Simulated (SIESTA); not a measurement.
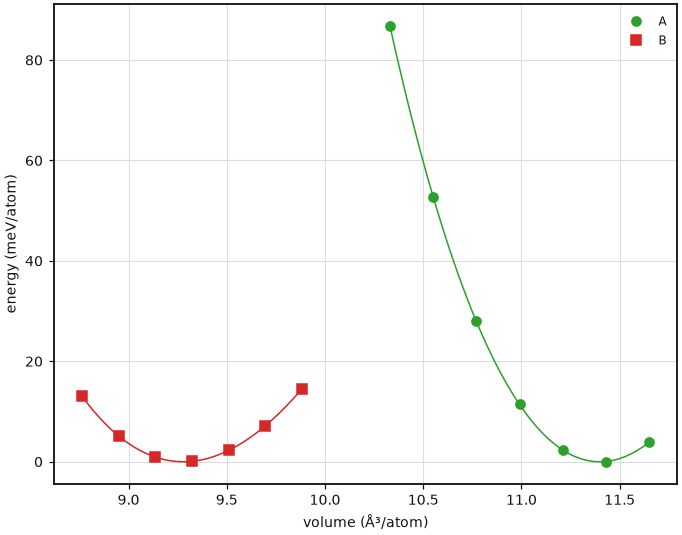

The figure compares two calculations of the energy against volume, each curve from its own zero. The first is for ZrH₂, space group Fm-3m (No. 225).

The cell holds 3 atoms.

Method: DFT in numerical atomic orbitals with pseudopotentials, no spin polarisation; energies at scaled volumes of the given cell, shape and fractions fixed, counted from the fit's minimum, third-order Birch-Murnaghan fit (SIESTA 5.4.2). Level: PBE.

k mesh 10×10×10; occupations Fermi–Dirac; smearing width 0.05 eV; potentials PseudoDojo 0.4 standard, converted to PSML; program settings basis DZP, mesh cutoff 800 Ry.

In the second, H is replaced by O on all its sites, which gives ZrO₂ in the same structure. The second calculation uses k mesh 9×9×9.

Which of A and B is the second calculation, and what did the change do?

A. The equilibrium volume rises from 9.28 to 11.40 Å³/atom (+23 %) and the bulk modulus rises from 132 to 234 GPa (+77 %).

For both, limits of the calculation: mulliken charges of long orbitals.

V0 and the bulk modulus come from third-order Birch–Murnaghan fits.

Timing: of two timed runs behind this (PBE equation of state; inputs of 3 atoms), the shorter took 7.3 min of wall time and the longer 7.7 min, on one thread of Arm Neoverse V1 or Arm Neoverse V2. The hosts were shared with other jobs.
